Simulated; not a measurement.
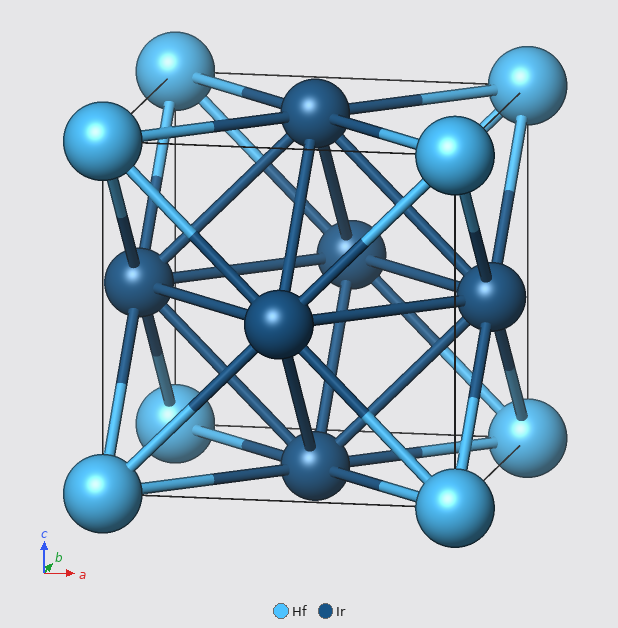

A ball-and-stick rendering, viewed slightly off an axis. The lines enclose the conventional unit cell; boundary atoms appear with their images. Cell: a = 3.97 Å, b = 3.97 Å, c = 3.97 Å, α = 90.00°, β = 90.00°, γ = 90.00°.

The structure comes from a structure as deposited in the Crystallography Open Database. Earlier steps of the study may have refined or changed the cell and positions. A calculation with the program used it as input.

State composition, symmetry and coordination.

Answer. Chemical formula HfIr3. Its lattice is primitive cubic, its space group Pm-3m (No. 221). It belongs to the family called Cu₃Au (L1₂) type. The cell comprises 1 formula unit: 1 Hf, 3 Ir. Hf is surrounded by twelve Ir in a cuboctahedral arrangement at about 2.8 Å. Ir is linked to eight Ir and four Hf in a cuboctahedral arrangement (about 2.8 Å to Ir, 2.8 Å to Hf). The bonds build a three-dimensional framework.

Run with an electronic-structure code, DFT PBE, scalar-relativistic, plane waves, PAW and these settings: plane waves up to 420 eV, 10×10×10 k-points, Gaussian smearing of 0.1 eV, no spin polarisation.

Metal or not?

Answer. No gap: in this calculation bands cross the Fermi level.

How charged are the atoms, by the Bader scheme?

Answer. Hf +1.79 e; Ir -0.60 e.

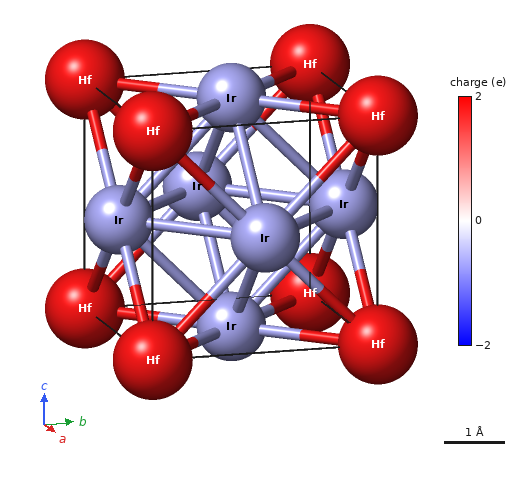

The atoms coloured by those charges. The run's cell of 4 atoms is drawn.

Is the geometry at rest?

Answer. Yes. All forces vanish to within 0.01 eV/Å. The pressure is 0.0 GPa, close to zero.

Timing: a run of the PBE single point behind this (4 atoms in its input) took 46 s of wall time on one thread of Intel Xeon Platinum 8488C (Sapphire Rapids). Command: `dft run input.yaml --threads 1 --pin off --max-ram 2560MiB --backend cpu --events-out ev --progress --plain --runs-dir out`. The host was shared, so the time is rough. The program was a development build.
